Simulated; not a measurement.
## Geometry relaxation, with input and output: WSi6 (part 3 of 3)

Continued. System: WSi6 (slab, 7 atoms in the cell). Method: DFT PBEsol, scalar-relativistic, plane waves, PAW, spin-polarised; cutoff 420 eV, 8×8×1 k-mesh, Gaussian smearing of 0.05 eV, collinear spins. The structure derives from an entry of the Crystallography Open Database. The input holds or restrains some coordinates. It belongs to a series of runs on one base structure; here: W over the place (0/6, 1/6) of the surface cell, its height relaxed.

Geometry of the input (Å; fractional positions):
```
3.8417  0.0000  0.0000
0.0000  3.8417  0.0000
0.0000  0.0000  25.7913
Si 0.0000  0.5000  0.3296
Si 0.0000  0.0000  0.3822
Si 0.5000  0.0000  0.4349
Si 0.5000  0.5000  0.4873
Si 0.0000  0.5000  0.5400
Si 0.0000  0.0000  0.5916
W  0.0000  0.1667  0.6948
```

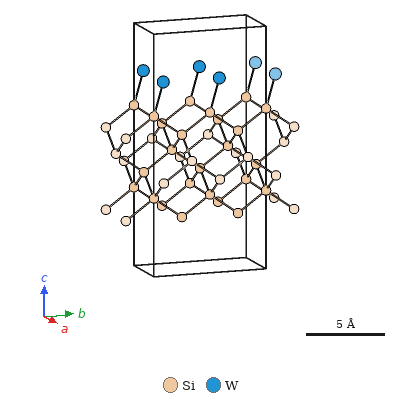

The geometry at step 4 of the log (ball-and-stick view of the 1 × 2 repeat of the cell, with the vacuum cut short, seen slightly off an axis; neighbours outside the cell are drawn fainter).

```
WARN: The output density's exchange-correlation potential varies sharply where the density is thin. Do not read a vacuum level from v_tot or v_xc, or from such a field of the output density. On a cell that repeats whose density bears no net charge and no dipole along the vacuum's axis use v_es (v_loc + v_h of the components); under efield.dipole_correction with no amplitude use v_es + v_field, which holds any external_charges[].barrier, or the levels of the report's work_function block, which leave it out; under a non-zero efield.amplitude the vacuum is tilted and has no level; on a cell that repeats and bears such a dipole with no correction it is tilted too, and efield.dipole_correction with no amplitude gives each side of its ramp a level where efield: is served; in a cell that repeats whose density bears a net charge (total_charge, or a fill off its count) it is curved and has none; of a slab under crystal.periodic whose density bears no net charge use v_es, which has a level on each side, short of where the two are joined; of another it falls or rises all the way out and has none; of a slab beside external_charges read slab_vacuum_level instead, which it has where they leave it neutral. The grid or the basis barely resolves most such structure, and the values can differ between equally converged runs; as a rule a tighter scf.convergence.dr2_threshold does not remove it. Where the density itself ripples (under the LDA too) a higher basis.ecutwfc lessens it. The files hold the spikes' plane waves up to the density's cutoff. Files: v_tot_of_output_density and the like, and their columns of v_z.tsv (output.write_potential); v_xc_of_output_density and the like, and their columns of v_comp_z.tsv (output.write_potential_components). Measured: with its Gaussian average of σ = 0.25 Å subtracted twice, the exchange-correlation potential is over 0.1 eV at 43 of the grid points where the equally averaged density (valence and model cores) is under 1e-3 e/Å³, and 0.239 eV at the most among them, at an averaged density of 4.4e-9 e/Å³. See output.write_potential in the manual, Limitations
SCF converged after 3 iterations
Magnetization: 3.4904 μB (20.7452 up, 17.2548 down)
Absolute magnetization: 3.7593 μB (∫|ρ↑−ρ↓|, with the PAW one-centre terms)
Spin contamination: 0.1613 ħ² per cell (⟨S²⟩ above its minimum at these occupations)
Per-site moments (μB) at R_I (Å): [(0.0019485668827764306, 0.9704316149709971), (0.006467989157041879, 0.9704316149709971), (-0.00027251389196967965, 0.9685416405328042), (0.00023431724248569136, 0.9685416405328042), (0.03317010733300791, 0.9641614138988636), (-0.03420674644341753, 0.9616943159550666), (1.7713012694185462, 0.9616943159550666)]
Free energy (F): -13975.852951 eV
Harris-Foulkes:  -13975.852951 eV  (|F-HF|=3.15e-9)
Internal energy: -13975.848137 eV  (E = F + TS)
E sigma→0 (E₀):  -13975.850544 eV
Entropy (-TS):   -0.004814 eV (-0.688 meV/atom)
Fermi energy:    -0.087003 eV
Dipole field:    D = 0.064123 V/Å  (p = 0.134888 e·Å, saw-weighted, corrected)
Work function:   Φ+ = 3.8351 eV   Φ− = 5.4889 eV
Levels:          The Fermi level and band energies are counted from a zero that moves with the ramp; work functions are not
--- Per-component energies (eV) ---
  E_band       = -499.815309
  E_kinetic    = 678.011949
  E_local      = -13594.779425  (includes V_loc(G=0)·N_el)
  E_nonlocal   = 165.422352
  E_hartree    = 6450.705826
  E_xc         = -582.815780
  E_vxc        = -505.777314  (∫ρ·V_xc dr)
  E_paw        = -11429.880230  (= ΣΔE_a)
  E_vpaw       = -142.294518  (= ΣTr[D̂ρ^β])
  E_aug_tail   = -0.000028  (compensation charges beyond the density's cutoff)
  E_efield     = 0.004325  (sawtooth field / dipole correction)
  E_vefield    = -1.809904  (∫n·V_field dr)
  E_ewald      = 4337.071719
  E_core_change = 0.411156  (= ΣΔE_core)
  E_smearing   = -0.004814  (= −TS)
  E_closure    = 0.000000  (closes the sum)
  Σ components = -13975.852951   (vs F -13975.852951, Δ=0.00e0)
--- Forces (eV/Å), atoms counted from 1 ---
  atom   1  Si     0.00000000     0.00232682     0.08891056
  atom   2  Si     0.00000000     0.00380621    -0.04024423
  atom   3  Si     0.00000000    -0.00500895    -0.05216012
  atom   4  Si     0.00000000     0.06239055    -0.09613158
  atom   5  Si     0.00000000    -0.01337744     0.13453652
  atom   6  Si     0.00000000    -0.21599026    -0.03655112
  atom   7  W      0.00000000     0.16586127     0.00165237
  max |Σ_I F_I| component: 1.24e-5 eV/Å
--- Band table (eV; the first three rows and the last of 50) ---
  k-point 0 ↑: bands = ["-74.4355", "-38.9134", "-38.8128", "-38.7888", "-11.6183", "-10.4270", "-8.6893", "-6.5825", "-4.5424", "-3.1513", "-2.6454", "-2.5227", "-2.0167", "-1.7688", "-1.4843", "-1.4235", "-0.8949", "-0.7179", "-0.2611", "-0.2157", "0.0523", "0.4326", "0.9793", "1.0597", "1.6946", "2.0867", "2.4584", "2.7501"]
  k-point 1 ↑: bands = ["-74.4354", "-38.9161", "-38.8126", "-38.7890", "-11.4850", "-10.3035", "-8.5534", "-6.6329", "-4.6060", "-3.5854", "-3.0115", "-2.4218", "-2.3919", "-2.1122", "-1.4946", "-1.3567", "-1.1478", "-0.8205", "-0.7063", "-0.0450", "0.0170", "0.6240", "1.2149", "1.8130", "1.9011", "2.5985", "2.7024", "2.9092"]
  k-point 2 ↑: bands = ["-74.4353", "-38.9226", "-38.8120", "-38.7893", "-11.0941", "-9.9603", "-8.1712", "-6.9704", "-5.2354", "-4.3281", "-3.5160", "-3.1052", "-2.1898", "-2.1349", "-1.7789", "-1.2475", "-1.1944", "-0.8176", "-0.6968", "-0.2551", "-0.2519", "0.7968", "1.5986", "2.1454", "2.4406", "2.5389", "3.1048", "3.4917"]
  k-point 24 ↓: bands = ["-73.3275", "-37.4877", "-37.3297", "-37.2223", "-7.8629", "-7.8138", "-7.7194", "-7.4945", "-7.2884", "-6.5445", "-3.5305", "-3.4745", "-3.4306", "-3.1744", "-2.5049", "-1.6523", "-0.7033", "-0.6764", "0.3295", "0.7226", "0.9409", "1.4850", "2.3728", "2.4682", "2.5085", "2.6834", "3.0198", "3.6573"]
--- Relaxed structure (6 steps of the walk, 6 accepted, 0 SCFs on fresh bases) ---
  F+E_penalty+E_count = -13975.85295123 eV   max|allowed force component| = 1.652e-3 eV/Å
  atoms:
    - { symbol: Si, position: [0.0, 0.5, 0.32956900840000003] }
    - { symbol: Si, position: [0.0, 0.0, 0.3822322752000001] }
    - { symbol: Si, position: [0.5, 0.0, 0.4348955421] }
    - { symbol: Si, position: [0.5, 0.5, 0.4872505114] }
    - { symbol: Si, position: [0.0, 0.5, 0.5400001596] }
    - { symbol: Si, position: [0.0, 0.0, 0.5916358883] }
    - { symbol: W, position: [0.0, 0.1666666667, 0.6785542108331102] }
--- Löwdin populations: 7 sites ---
  site symbol       q [e]    m [muB]
     0     Si      3.9657     0.0027
     1     Si      3.9784     0.0114
     2     Si      3.9369     0.0007
     3     Si      3.9413     0.0003
     4     Si      3.9754     0.0865
     5     Si      4.0222    -0.1724
     6      W     13.8064     3.4853
  spilling = 0.009836 (of n_electrons = 38.000000)
```

## File populations.tsv
```
# site	symbol	l	j	q_up	q_dn
# orbitals = lowdin
# n_electrons = 38.000000
# spilling = 0.009836
0	Si	0_3S	-	0.786162	0.783647
0	Si	1_3P	-	1.198022	1.197832
1	Si	0_3S	-	0.597033	0.596513
1	Si	1_3P	-	1.397844	1.386972
2	Si	0_3S	-	0.604014	0.603083
2	Si	1_3P	-	1.364782	1.365045
3	Si	0_3S	-	0.603659	0.605799
3	Si	1_3P	-	1.367159	1.364676
4	Si	0_3S	-	0.609712	0.590845
4	Si	1_3P	-	1.421242	1.353633
5	Si	0_3S	-	0.648004	0.665288
5	Si	1_3P	-	1.276876	1.432038
6	W	0_5S	-	0.990823	0.991140
6	W	0_6S	-	0.660048	0.446123
6	W	1_5P	-	2.990985	2.991422
6	W	2_5D	-	4.003992	0.731833
```

## Trajectory as extended XYZ (Å, eV, eV/Å), 6 frames, from step=1 to step=6
```
7
Lattice="3.8417 0.0000 0.0000 0.0000 3.8417 0.0000 0.0000 0.0000 25.7913" Properties=species:S:1:pos:R:3:forces:R:3 step=1 energy=-13975.26790
Si    0.0000    1.9209    8.5000    0.0000   0.0044   0.0749
Si    0.0000    0.0000    9.8583    0.0000   0.0012  -0.0349
Si    1.9209    0.0000   11.2165    0.0000  -0.0043  -0.0518
Si    1.9209    1.9209   12.5668    0.0000   0.0612  -0.1266
Si    0.0000    1.9209   13.9273    0.0000  -0.0496   0.3492
Si    0.0000    0.0000   15.2590    0.0000   0.4093   1.8771
W     0.0000    0.6403   17.9190    0.0000  -0.4222  -2.0880
7
Lattice="3.8417 0.0000 0.0000 0.0000 3.8417 0.0000 0.0000 0.0000 25.7913" Properties=species:S:1:pos:R:3:forces:R:3 step=2 energy=-13975.64543
Si    0.0000    1.9209    8.5000    0.0000   0.0035   0.0839
Si    0.0000    0.0000    9.8583    0.0000   0.0028  -0.0364
Si    1.9209    0.0000   11.2165    0.0000  -0.0057  -0.0542
Si    1.9209    1.9209   12.5668    0.0000   0.0653  -0.1203
Si    0.0000    1.9209   13.9273    0.0000  -0.0398   0.2723
Si    0.0000    0.0000   15.2590    0.0000   0.2817   1.4757
W     0.0000    0.6403   17.7211    0.0000  -0.3078  -1.6220
7
Lattice="3.8417 0.0000 0.0000 0.0000 3.8417 0.0000 0.0000 0.0000 25.7913" Properties=species:S:1:pos:R:3:forces:R:3 step=3 energy=-13975.84929
Si    0.0000    1.9209    8.5000    0.0000   0.0022   0.0883
Si    0.0000    0.0000    9.8583    0.0000   0.0040  -0.0399
Si    1.9209    0.0000   11.2165    0.0000  -0.0053  -0.0524
Si    1.9209    1.9209   12.5668    0.0000   0.0629  -0.0977
Si    0.0000    1.9209   13.9273    0.0000  -0.0172   0.1537
Si    0.0000    0.0000   15.2590    0.0000  -0.1274   0.2255
W     0.0000    0.6403   17.5268    0.0000   0.0807  -0.2758
7
Lattice="3.8417 0.0000 0.0000 0.0000 3.8417 0.0000 0.0000 0.0000 25.7913" Properties=species:S:1:pos:R:3:forces:R:3 step=4 energy=-13975.85256
Si    0.0000    1.9209    8.5000    0.0000   0.0024   0.0889
Si    0.0000    0.0000    9.8583    0.0000   0.0037  -0.0400
Si    1.9209    0.0000   11.2165    0.0000  -0.0049  -0.0521
Si    1.9209    1.9209   12.5668    0.0000   0.0622  -0.0957
Si    0.0000    1.9209   13.9273    0.0000  -0.0121   0.1283
Si    0.0000    0.0000   15.2590    0.0000  -0.2458  -0.1234
W     0.0000    0.6403   17.4927    0.0000   0.1945   0.0942
7
Lattice="3.8417 0.0000 0.0000 0.0000 3.8417 0.0000 0.0000 0.0000 25.7913" Properties=species:S:1:pos:R:3:forces:R:3 step=5 energy=-13975.85295
Si    0.0000    1.9209    8.5000    0.0000   0.0023   0.0890
Si    0.0000    0.0000    9.8583    0.0000   0.0038  -0.0403
Si    1.9209    0.0000   11.2165    0.0000  -0.0050  -0.0522
Si    1.9209    1.9209   12.5668    0.0000   0.0624  -0.0961
Si    0.0000    1.9209   13.9273    0.0000  -0.0134   0.1346
Si    0.0000    0.0000   15.2590    0.0000  -0.2160  -0.0365
W     0.0000    0.6403   17.5008    0.0000   0.1659   0.0017
7
Lattice="3.8417 0.0000 0.0000 0.0000 3.8417 0.0000 0.0000 0.0000 25.7913" Properties=species:S:1:pos:R:3:forces:R:3 step=6 energy=-13975.85295
Si    0.0000    1.9209    8.5000    0.0000   0.0023   0.0889
Si    0.0000    0.0000    9.8583    0.0000   0.0038  -0.0402
Si    1.9209    0.0000   11.2165    0.0000  -0.0050  -0.0522
Si    1.9209    1.9209   12.5668    0.0000   0.0624  -0.0961
Si    0.0000    1.9209   13.9273    0.0000  -0.0134   0.1345
Si    0.0000    0.0000   15.2590    0.0000  -0.2160  -0.0366
W     0.0000    0.6403   17.5008    0.0000   0.1659   0.0017
```

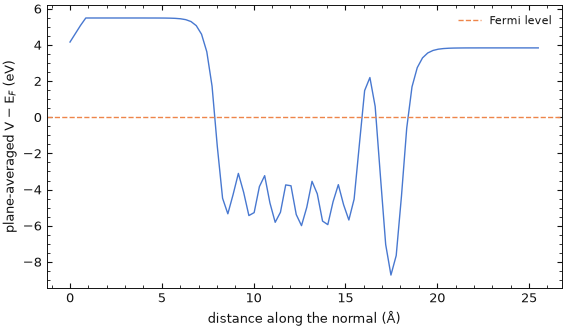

Plane average of the electrostatic potential energy of an electron across the cell, from the Fermi level. The vacuum level lies 3.84 eV above the Fermi level on the upper side and 5.49 eV on the lower.

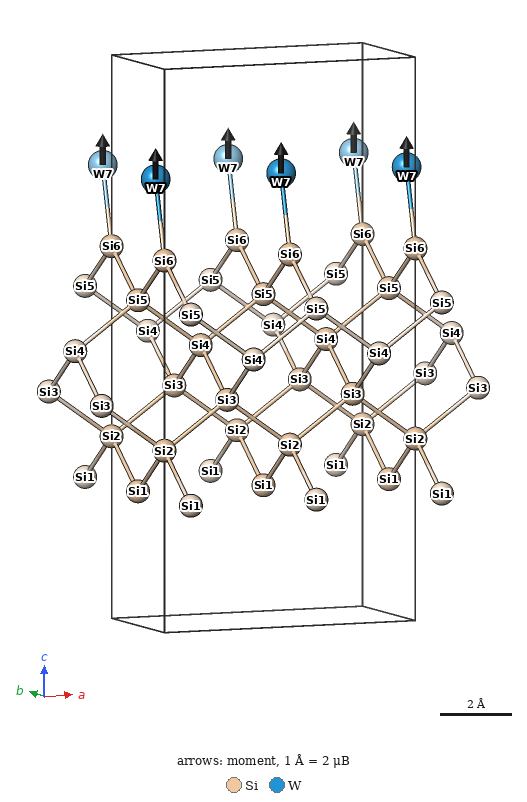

Magnetic moments of the sites as black arrows (ball-and-stick view of the 2 × 1 repeat of the cell, with the vacuum cut short, seen slightly off an axis; neighbours outside the cell are drawn fainter; atoms are numbered from 1 in the order of the input); small moments hardly show. The run is collinear, so the axis drawn is arbitrary. Site moments: W7 (1.77 μB). They are counted near the atoms and needn't add up to the moment of the cell.

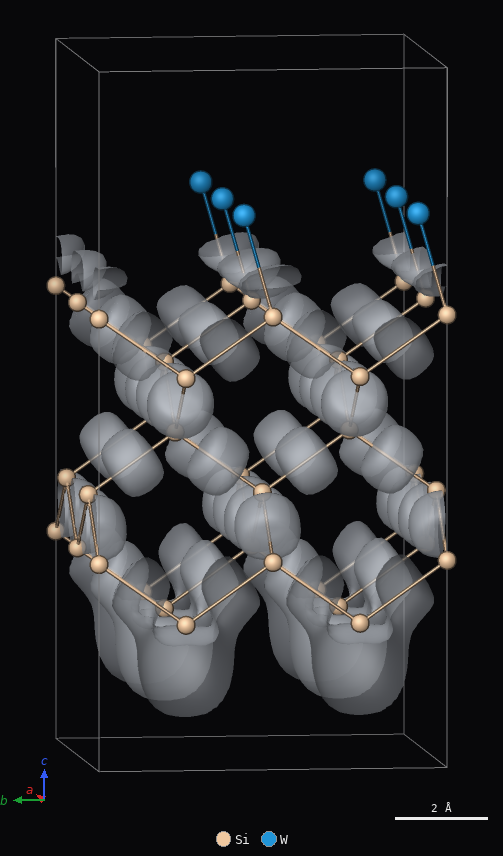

Isosurface of the electron localisation function at 0.75 (grey), seen at an oblique angle. Core shells and regions of very low density are left out. Sticks mark near contacts. Profiles from the grid: Si–W (2.33 Å): the ELF is about 0.60 at the midpoint. The fields are those of the smooth PAW valence density.

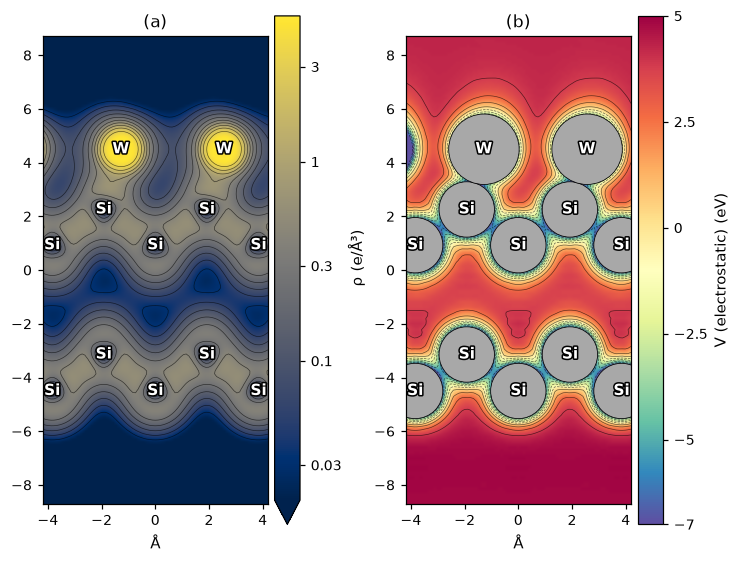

(a) valence pseudo-density; (b) electrostatic potential (local pseudopotential plus Hartree) felt by an electron on the (100) plane of the calculation cell, a cut from vacuum to vacuum. Grey discs, where drawn, cover atomic cores. Atoms in the plane: Si and W. Si–W (2.33 Å): ρ is about 0.73 e/Å³ halfway. Si–Si (2.34 Å): the density is about 0.56 e/Å³ at the midpoint, a local maximum along the line. The density dies away to nearly zero in the vacuum.

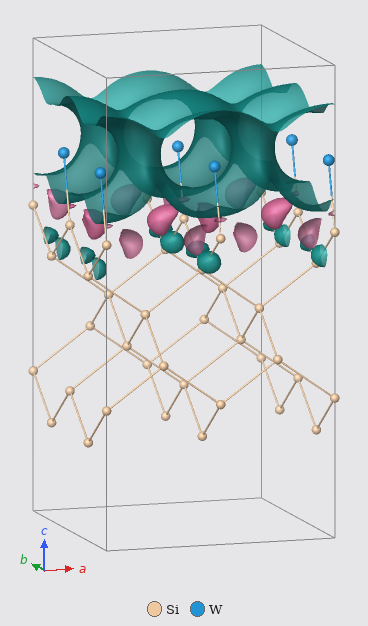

Isosurfaces of the spin density (up minus down) at +0.015 (teal) and −0.015 e/Å³ (pink), seen slightly off an axis. Sticks mark near contacts. The largest spin moments sit on W: +1.8 μB in one cell of 7 atoms: a single local moment. The cell of the calculation (7 atoms) carries 3.5 μB net.

Time and hardware: the PBEsol relaxation behind this (7 atoms in its input) took 13 min of wall time on one thread of Intel Xeon at 2.5 GHz (Skylake/Cascade Lake), with a peak memory of 0.83 GiB. The command was `dft run input.yaml --threads 1 --pin off --max-ram 2560MiB --backend cpu --events-out ev --progress --plain --runs-dir out`. The host was shared, and the program was a development build.
